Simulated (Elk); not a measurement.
**Sb: 7 runs along one coordinate**

System: Sb (Pm-3m, 1 atom in the cell).
Method: Kohn-Sham DFT of a periodic cell, PBEsol, APW+lo converged, no spin polarisation (Elk 11.2.3 (patched build)).

The 7 runs differ only in the geometry, by an even scaling of the cell at fixed fractional positions. The structure derives from an entry of the Crystallography Open Database.

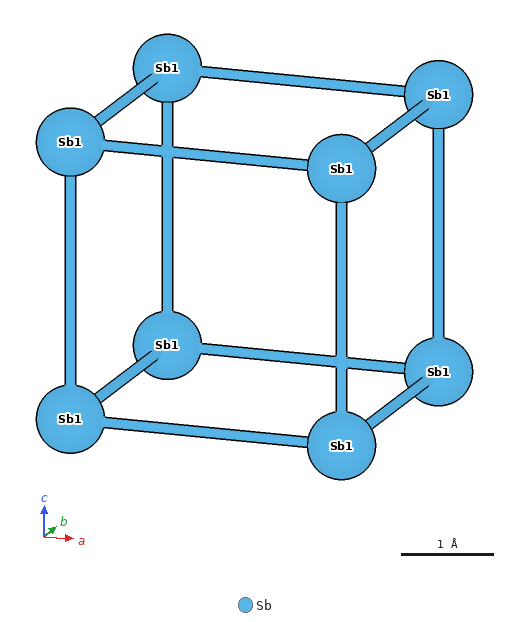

Figure 1. The structure of run 4 (ball-and-stick view of the cell of the calculation, seen slightly off an axis; atoms are numbered from 1 in the order of the input). An atom can appear more than once, as a periodic image.

### Input of run 4
```
tasks
  0

xctype
  22

rgkmax
  10.0

gmaxvr
  20.0

lmaxapw
  10

lmaxo
  8

nrmtscf
  1.5

nxlo
  2

lorbcnd
  .true.

nempty
  8

epspot
  1e-06

epsengy
  1e-05

maxscl
  120

stype
  3

swidth
  0.001837466

tforce
  .true.

sppath
  './'

avec
  5.97153455382 0.00000000000 0.00000000000
  0.00000000000 5.97153455382 0.00000000000
  0.00000000000 0.00000000000 5.97153455382

atoms
  1
  'Sb.in'
  1
  0.0000000000 0.0000000000 0.0000000000   0.000 0.000 0.000

ngridk
  8 8 8
```

Command:
```bash
OMP_NUM_THREADS=2 elk
```

Lattice vectors (Å) and fractional positions of run 4:
```
   3.160000    0.000000    0.000000
   0.000000    3.160000    0.000000
   0.000000    0.000000    3.160000
Sb  0.000000  0.000000  0.000000
```

Run 3 differs from it as follows:
```diff
-  5.97153455382 0.00000000000 0.00000000000
-  0.00000000000 5.97153455382 0.00000000000
-  0.00000000000 0.00000000000 5.97153455382
+  5.93145593315 0.00000000000 0.00000000000
+  0.00000000000 5.93145593315 0.00000000000
+  0.00000000000 0.00000000000 5.93145593315
```

### Results, with one run withheld

```tsv
run	volume per atom (Å³)	free energy per atom, from the lowest run given (meV)
1	29.661	0.00
2	30.292	8.60
3	30.923	?
4	31.554	37.97
5	32.186	57.91
6	32.817	80.72
7	33.448	106.08
```

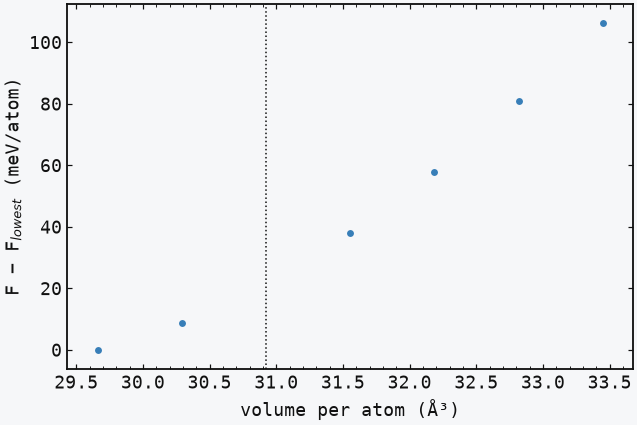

Figure 2. Free energy per atom of the runs given; the dotted line marks run 3.

Fit the runs given and predict run 3.

A cubic polynomial in V^(−2/3) (the Birch–Murnaghan form), fitted to the 6 runs given, misses them by at most 0.02 meV per atom. With x = V^(−2/3) − 0.10002 Å⁻², it reads F = 39.722 − 13980 x + 1.0965e+06 x² + 3.8052e+06 x³ (meV per atom). At run 3 it gives 21.41 meV per atom, and the run itself gives 21.44. The fit has no minimum inside this range.

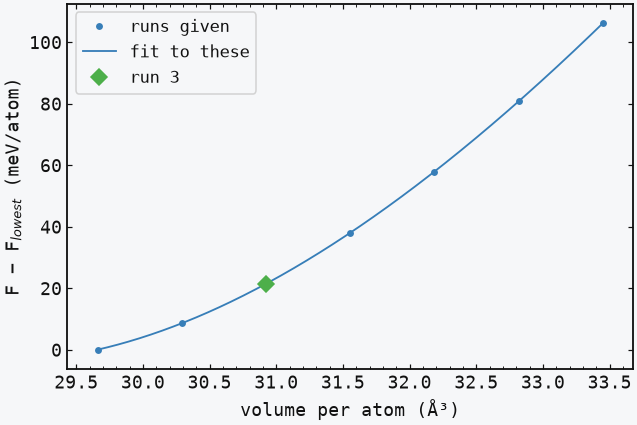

Figure 3. The fit and the withheld run.

### End of the output (run 3)
```
[...]
 exchange                    :     -164.76117222504
 correlation                 :     -3.1162833884526
 electron entropic           :    -0.26492814110988E-03
 total energy                :     -6480.8312433882



Charges :
 core                        :    36.00000000
 valence                     :    15.00000000
 interstitial                :    2.098661383
 muffin-tins (core leakage)
  species : 1 (Sb)
   atom 1                    :    48.90133862     (  0.7830619207E-03)
 total in muffin-tins        :    48.90133862
 total calculated charge     :    50.99921143
 total charge                :    51.00000000
 error                       :   0.7885715112E-03

┌──────────────────────────────┐
│ Self-consistent loop stopped │
└──────────────────────────────┘

Warning : core states of species 1 leak from the muffin-tin :   0.7830619207E-03

Wrote STATE.OUT

Warning : forces can be off the total's slope at a low rgkmax or by a GGA

Forces :
 species :    1 (Sb)
  atom :    1
   Hellmann-Feynman          :     0.00000000    0.00000000    0.00000000
   IBS                       :     0.00000000    0.00000000    0.00000000
   total force               :     0.00000000    0.00000000    0.00000000
   total magnitude           :     0.00000000
```

Warnings of the run: core states of species 1 leak from the muffin-tin; forces can be off the total's slope: 2 to 8 per cent in diamond at rgkmax 7 and under, 4e-4 Ha/bohr in iron by PBE: check them with a larger rgkmax.

Run times: 7 timed runs behind this (PBEsol equation of state) needed 10 to 11 s of wall time each (median 10 s), on 2 threads of Arm Neoverse V2. The hosts were shared with other jobs, which can slow a run.
